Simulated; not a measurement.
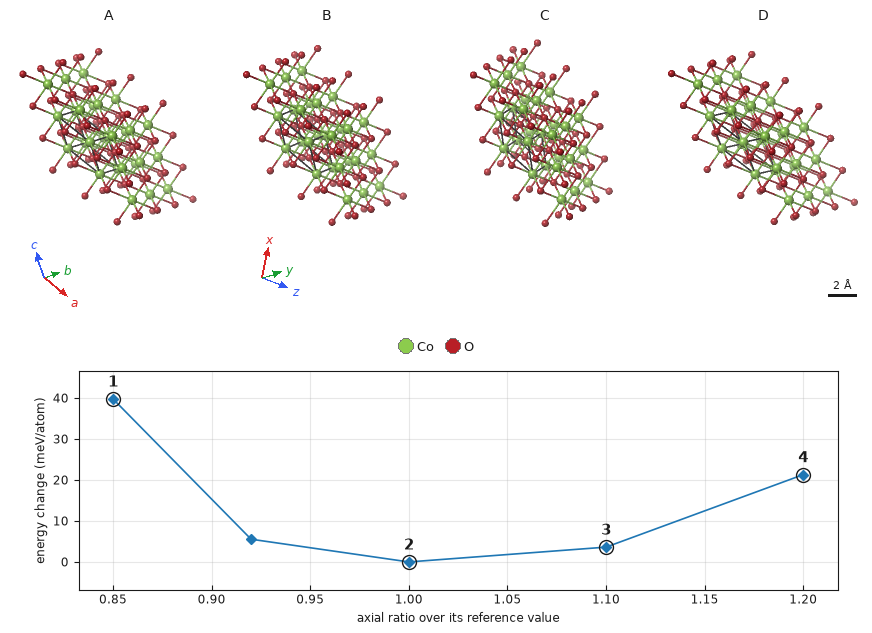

Energy scan for a crystal of CoO (I4/mmm), in which the ratio of the cell's length along z to its lengths across, counted as 1 for the reference, is changed at fixed volume (a c/a path), with the atoms kept at their fractional coordinates. x, y and z are the Cartesian axes of the input. The frames are shuffled; the numbered points of the plot belong to them. The picture is a ball-and-stick view of the cell of the calculation, repeated 2 × 2 × 2 with one cell outlined, seen slightly off an axis.

Method: DFT PBE, scalar-relativistic, plane waves, PAW. (plane-wave cutoff 420 eV; k-point mesh 24 × 24 × 24; occupations gaussian; smearing width 0.15 eV; collinear spin). Energies (free energies at the smearing named) are counted from the cell as listed in its source, which wasn't relaxed.

### Match the frames to the points.

Point 1 is frame C (the relative ratio 0.85, 39.8 meV/atom); 2 is frame B (the relative ratio 1.00, 0.0 meV/atom); 3 is frame A (the relative ratio 1.10, 3.6 meV/atom); 4 is frame D (the relative ratio 1.20, 21.3 meV/atom). The lowest computed point lies at the relative ratio 1.00 (0.0 meV/atom). At the ends of the scan the energy is 39.8 meV/atom (0.85) and 21.3 meV/atom (1.20). The distortion keeps the space group I4/mmm. At the relative ratio 1.20 the cell of the drawing goes a 2.998 → 3.113 Å, b 2.998 → 3.113 Å, c 2.998 → 3.113 Å, α 119.6° → 125.8°, β 119.6° → 125.8°, γ 90.7° → 80.3°.

Cost: 4 of the runs behind this (PBE single point; inputs of 2 atoms) needed 67 to 84 s of wall time each, on one thread of Arm Neoverse V2. Launch command: `dft run input.yaml --threads 1 --pin off --max-ram 2560MiB --backend cpu --events-out ev --progress --plain --runs-dir out`. The hosts were shared, so the times are rough. The program was a development build.
